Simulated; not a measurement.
A series of calculations on Br

### A change

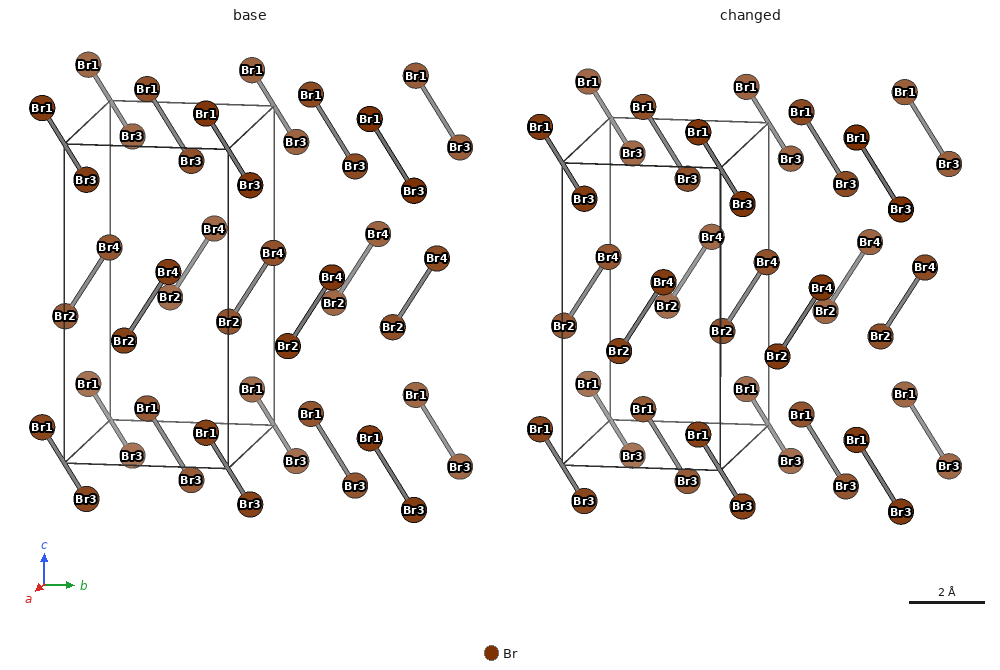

Left: a symmetric starting cell of Br. Right: the same structure after one change, at the same scale. Style: ball-and-stick. Shown: the conventional cell (2 times the calculation's cell), repeated 1 × 2 × 1 with one cell outlined, slightly off an axis. Lengths and directions refer to the drawn axes.

Computed with DFT PBEsol, scalar-relativistic, plane waves, PAW. Set-up: plane-wave cutoff 420 eV; k-point mesh 8 × 8 × 4; occupations gaussian; smearing width 0.02 eV; no spin polarisation.

**What distinguishes the right structure from the left one?**

The cell is strained by +4.7 % along a, −3.4 % along b, −5.3 % along c (volume −4.2 %) and atoms are displaced by 0.06 Å relative to the cell: Br1 0.06 Å along [0 −1 1]. No relaxation follows. The starting cell wasn't computed here and needn't be at equilibrium, so the pressure needn't be due to the change alone.

**How do the computed properties respond?**

Some distances before and after: Br–Br 2.268 → 2.273 Å. The space group stays Cmce (No. 64). The pressure is 2.3 GPa (not all of it need come from the change, since the unchanged cell can be under pressure at this level too). The principal stresses (compression positive) are 5.4 GPa along c, 1.6 GPa along b, none along the third axis. The largest forces, 1.2 eV/Å, act on Br1, Br2, Br3 and Br4; on Br1 it points along [0 −3 2]. The forces point along the displacements, not back (cosine 0.98).

### A change

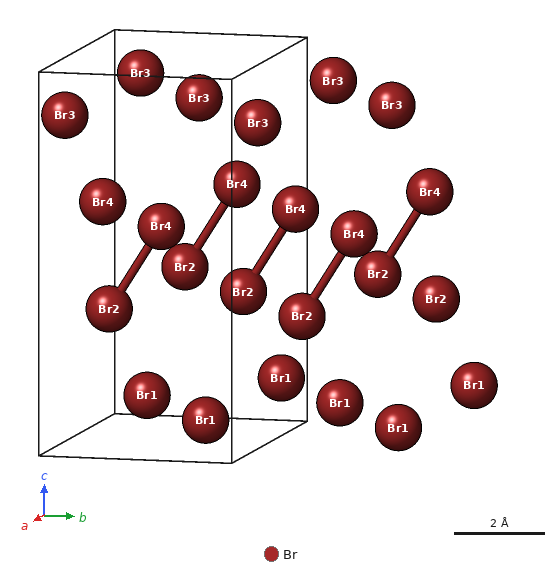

Reference structure: a symmetric starting cell of Br. Style: ball-and-stick. Shown: the conventional cell (2 times the calculation's cell), repeated 1 × 2 × 1 with one cell outlined, slightly off an axis. Lengths and directions refer to the drawn axes.

Computed with an electronic-structure code, DFT PBEsol, scalar-relativistic, plane waves, PAW. (plane-wave cutoff 420 eV; k-point mesh 8 × 8 × 4; occupations gaussian; smearing width 0.02 eV; no spin polarisation)

The variant: The cell is strained by +8.1 % along b, +6.9 % along a, −1.5 % along c (volume +13.8 %) and atoms are displaced by 0.06 Å relative to the cell: Br1 0.06 Å along [0 −1 −3]. No relaxation follows. The starting cell wasn't computed here and needn't be at equilibrium, so the pressure needn't be due to the change alone.

Input file:
```yaml
crystal:
  lattice:
    - [3.5660488, -2.4204096, 0.0]
    - [3.5660488, 2.4204096, 0.0]
    - [0.0, 0.0, 8.5884152]
  atoms:
    - { symbol: Br, position: [0.1369565103, 0.8630434897, 0.1031930834] }
    - { symbol: Br, position: [0.6369565103, 0.3630434897, 0.3968069166] }
    - { symbol: Br, position: [0.8630434897, 0.1369565103, 0.8968069166] }
    - { symbol: Br, position: [0.3630434897, 0.6369565103, 0.6031930834] }
basis:
  ecutwfc: 420
kpoints:
  mp_grid: { grid: [8, 8, 4] }
hamiltonian:
  xc: pbesol
scf:
  occupations: { method: gaussian, width: 0.02 }
output:
  forces: true
  stress: true
  eigenvalues: true
```

Launched with:
```bash
dft run input.yaml --threads 1 --pin off --max-ram 1331MiB --backend cpu --events-out ev --progress --plain --runs-dir out
```

Q: What is the effect?

A: The pressure is 1.9 GPa (not all of it need come from the change, since the unchanged cell can be under pressure at this level too). The principal stresses (compression positive) are 4.3 GPa along c, 1.8 GPa along b, −0.3 GPa along a. The largest forces, 1.8 eV/Å, act on Br1, Br2, Br3 and Br4; on Br2 it points along [0 −1 −1]. The forces mostly point back along the displacements (cosine −0.74). Near-neighbour distances before and after: Br–Br 2.268 → 2.214 Å. The space group stays Cmce (No. 64).

The changed structure in the same view:

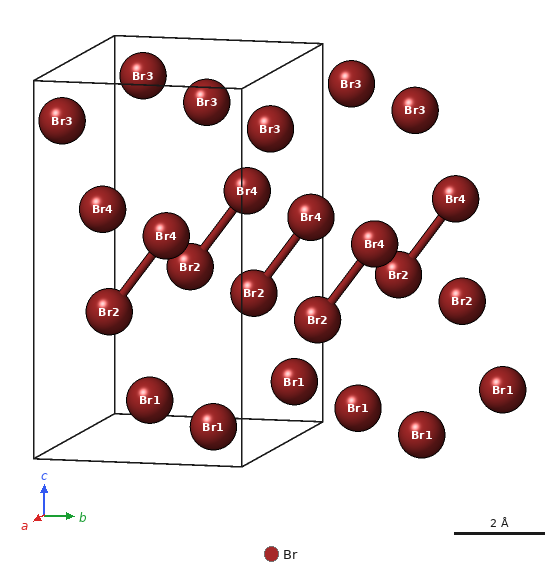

### Distortion

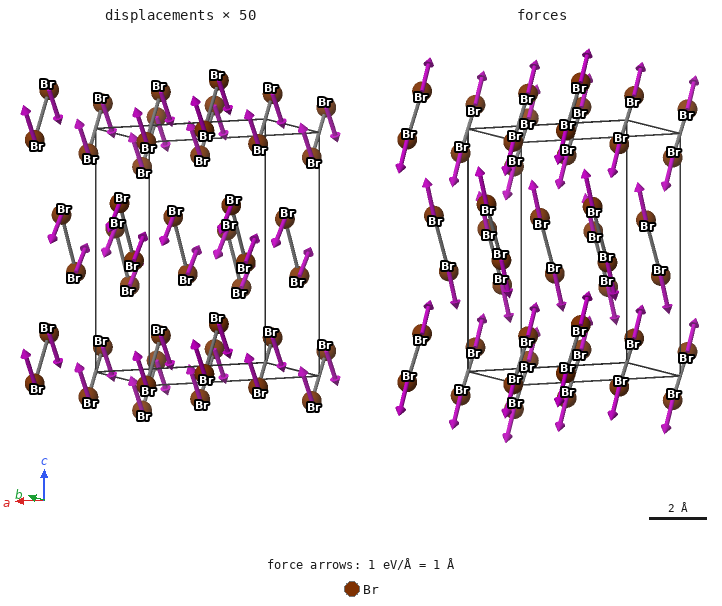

Left: a symmetric starting cell of Br, with purple arrows for the displacements applied to it (without the part that the change of the cell carries along). Right: the displaced structure with the computed forces. Besides, the cell is strained by −0.4 % along c, −0.6 % along b, −6.5 % along a (volume −7.5 %). The picture is a ball-and-stick view of the conventional cell (2 times the calculation's cell), repeated 1 × 2 × 1 with one cell outlined, seen from a free direction. Lengths and directions refer to the drawn axes.

The calculation used DFT PBEsol, scalar-relativistic, plane waves, PAW. (plane-wave cutoff 420 eV; k-point mesh 8 × 8 × 4; occupations gaussian; smearing width 0.02 eV; no spin polarisation)

### How do the forces relate to the distortion?

Atoms are displaced by 0.03 Å relative to the cell. No relaxation follows. The starting cell wasn't computed here and needn't be at equilibrium, so the pressure needn't be due to the change alone. The pressure is 2.5 GPa (not all of it need come from the change, since the unchanged cell can be under pressure at this level too). The principal stresses (compression positive) are 4.4 GPa along c, 1.9 GPa along b, 1.3 GPa along a. The largest forces, 1.5 eV/Å, act on 4 Br atoms of the calculation's cell. Some distances before and after: Br–Br 2.268 → 2.239 Å. The space group stays Cmce (No. 64). The forces point partly back against the displacements (cosine −0.38).

### Distortion

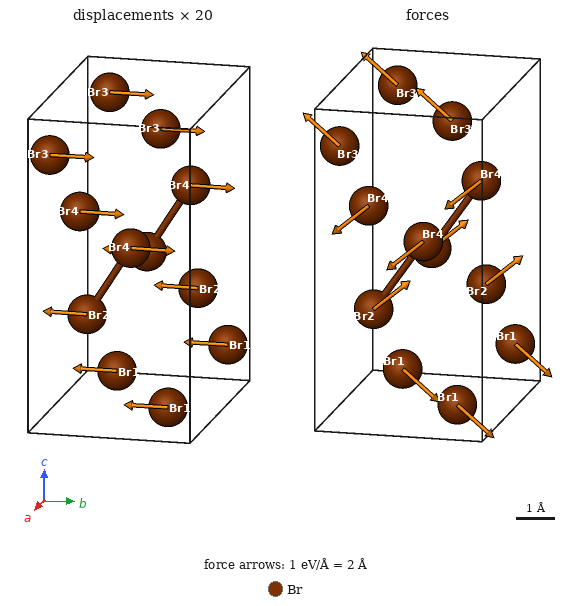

Left: a symmetric starting cell of Br, with orange arrows for the displacements applied to it (without the part that the change of the cell carries along). Right: the displaced structure with the computed forces. Besides, the cell is strained by +3.3 % along b, +2.6 % along c, −3.1 % along a (volume +2.7 %). Style: ball-and-stick. Shown: the conventional cell (2 times the calculation's cell), slightly off an axis. Lengths and directions refer to the drawn axes.

Method: DFT r2SCAN, scalar-relativistic, plane waves, PAW. Set-up: plane-wave cutoff 500 eV; k-point mesh 8 × 8 × 4; occupations gaussian; smearing width 0.02 eV; no spin polarisation.

Where do the forces point?

Answer. Atoms are displaced by 0.06 Å relative to the cell: Br3 0.06 Å along +b. No relaxation follows. The starting cell wasn't computed here and needn't be at equilibrium, so the pressure needn't be due to the change alone. Some distances before and after: Br–Br 2.268 → 2.399 Å. The space group stays Cmce (No. 64). The pressure is −1.9 GPa (not all of it need come from the change, since the unchanged cell can be under pressure at this level too). The principal stresses (compression positive) are 1.0 GPa along a, −2.2 GPa along b, −4.3 GPa along c. The largest forces, 0.67 eV/Å, act on Br1, Br2, Br3 and Br4; on Br1 it points along [0 2 −1]. The forces mostly point back along the displacements (cosine −0.76).

Wall-clock times with 4 atoms in the input: PBEsol single point (3 runs), 13 to 16 s each; r2SCAN single point, 34 s. They ran on one thread (processor not recorded). This isn't a like-for-like benchmark. The program was a development build.
